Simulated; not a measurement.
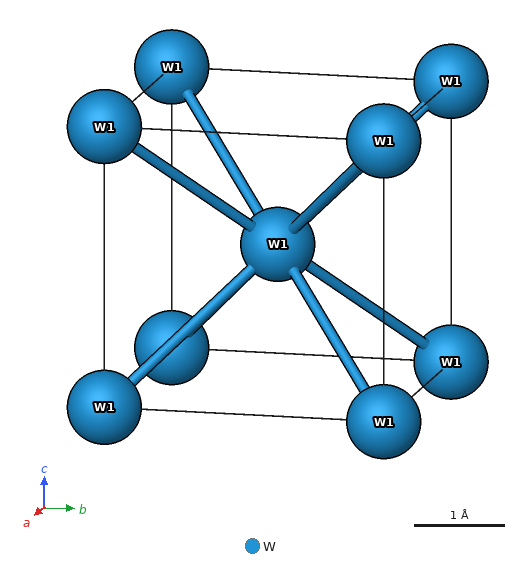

Reference structure: a symmetric starting cell of W. The picture is a ball-and-stick view of the conventional cell (2 times the calculation's cell), seen slightly off an axis. Lengths and directions refer to the drawn axes.

The calculation used DFT PBE, scalar-relativistic, plane waves, PAW. (plane-wave cutoff 420 eV; k-point mesh 18 × 18 × 18; occupations gaussian; smearing width 0.1 eV; no spin polarisation)

Change: The cell is strained by +8.9 % along [1 −1 1] and −9.1 % across it (volume −10.1 %), the atoms keeping their fractional coordinates. No relaxation follows. The starting cell wasn't computed here and needn't be at equilibrium, so the pressure needn't be due to the change alone.

Input file:
```yaml
crystal:
  lattice:
    - [-1.547208672, 1.547208672, 1.355532672]
    - [1.738884672, -1.738884672, 1.738884672]
    - [1.355532672, 1.547208672, -1.547208672]
  atoms:
    - { symbol: W, position: [0.0, 0.0, 0.0] }
basis:
  ecutwfc: 420
kpoints:
  mp_grid: { grid: [18, 18, 18] }
hamiltonian:
  xc: pbe
scf:
  occupations: { method: gaussian, width: 0.1 }
output:
  forces: true
  stress: true
  eigenvalues: true
```

Question: Predict the response.

Answer: The pressure is 42.9 GPa (not all of it need come from the change, since the unchanged cell can be under pressure at this level too). The principal stresses (compression positive) are 8.4 GPa along [1 −1 1] and 60.2 GPa across it. All forces vanish by symmetry. Some distances before and after: W–W 2.767 → 2.574 to 3.012 Å. The space group (tolerance 0.01 Å) goes from Im-3m (No. 229) to R-3m (No. 166).

Drawn alike, the variant:

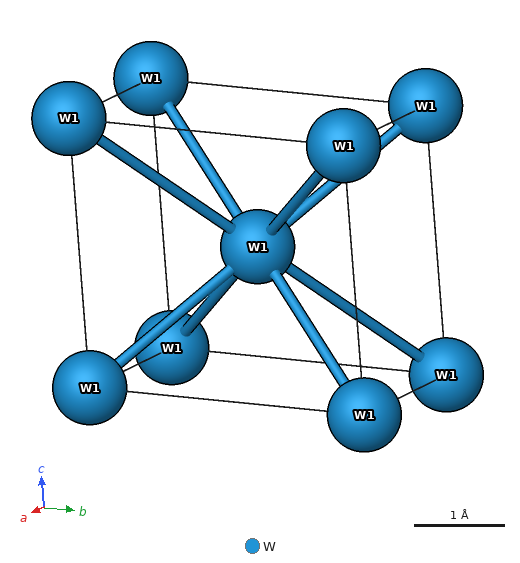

Time and hardware: the PBE single point behind this took 5.4 s (wall time) on one thread (processor not recorded). The program was a development build.
